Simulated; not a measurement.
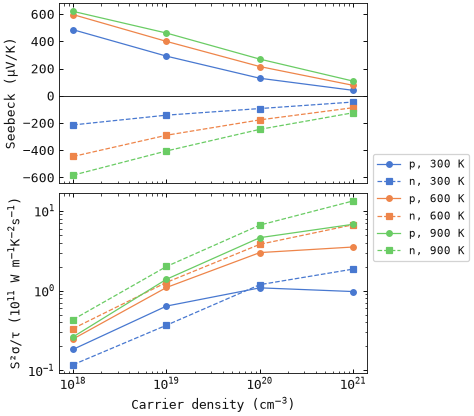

Seebeck coefficient and power factor over the relaxation time against doping (rigid bands, constant relaxation time, mean of three directions).

The material is Ga₂AsP, space group R3m (No. 160), 4 atoms in the cell; a = 6.80 Å, b = 6.80 Å, c = 6.80 Å, α = 33.54°, β = 33.54°, γ = 33.54°.

Method: DFT PBEsol, scalar-relativistic, plane waves, PAW, no spin polarisation, 12×12×12 k mesh.

What are the Seebeck coefficients at 300 K and 10¹⁹ cm⁻³, and what do they say about the bands?

At 300 K and 10¹⁹ cm⁻³ the Seebeck coefficient is 291 μV/K for holes and −142 μV/K for electrons; the larger size for holes shows the larger density-of-states mass of the valence band.

Which case has the largest power factor over τ?

The largest power factor over τ is for n type at 10²¹ cm⁻³ and 900 K, about 13 × 10¹¹ W m⁻¹ K⁻² s⁻¹.

The bands are interpolated from a finite k mesh, so the values are approximate.

The run behind this (4 atoms in its input, 3 SCF iterations) took 15 min of wall time on 2 threads of Arm Neoverse V1, with a peak memory of 1.4 GiB. The host was shared with other jobs. The program was a development build.
